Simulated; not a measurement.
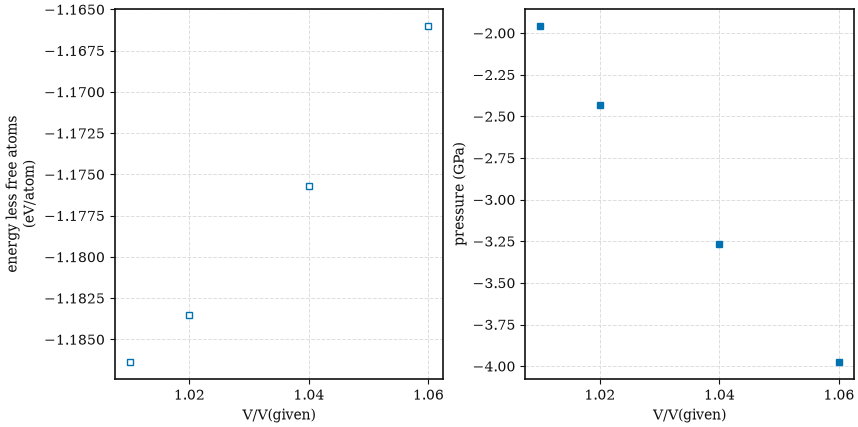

Plotted: energy less free atoms and pressure against V/V(given) for Cd, space group P6_3/mmc (No. 194).

Cell as given: a = 2.979 Å, b = 2.979 Å, c = 5.618 Å, α = 90.00°, β = 90.00°, γ = 120.00°; 2 atoms.

How it was computed, with an electronic-structure code: periodic Kohn-Sham DFT of a crystal at fixed atoms, scaled to the stated factor times the given cell; pressure positive in compression, energy less spherical unpolarised free atoms. Level: PBEsol.

```csv
setting,value
method,all-electron LAPW
relativity,scalar
k mesh,14×14×7
occupations,Fermi–Dirac
smearing width,0.05 eV
basis error target,0.25 (meV/atom)
nucleus,Gaussian
```

V(given) is 21.59 Å³/atom.

Give the values behind the plot as a table.

```json
{"V/V(given)": "1.01", "energy less free atoms (eV/atom)": "-1.1864", "pressure (GPa)": "-1.957"}
{"V/V(given)": "1.02", "energy less free atoms (eV/atom)": "-1.1835", "pressure (GPa)": "-2.429"}
{"V/V(given)": "1.04", "energy less free atoms (eV/atom)": "-1.1757", "pressure (GPa)": "-3.267"}
{"V/V(given)": "1.06", "energy less free atoms (eV/atom)": "-1.1660", "pressure (GPa)": "-3.978"}
```

Limits of the calculation: the volumes run don't bracket the minimum of the energy, so any equilibrium value is extrapolated; the atomic fractions, and in a volume scan the shape, are frozen while scaling, which makes layered, chain and framework solids too stiff.

Run times: 4 timed runs behind this (inputs of 2 atoms) took 13 s of wall time each, on one thread of Intel Xeon 6975P-C (Granite Rapids). Launch command: `dft run input.yaml --threads 1 --pin off --max-ram 3072MiB --backend cpu --events-out ev --progress --plain --runs-dir out`. The hosts were shared, so the times are rough. The program was a development build.
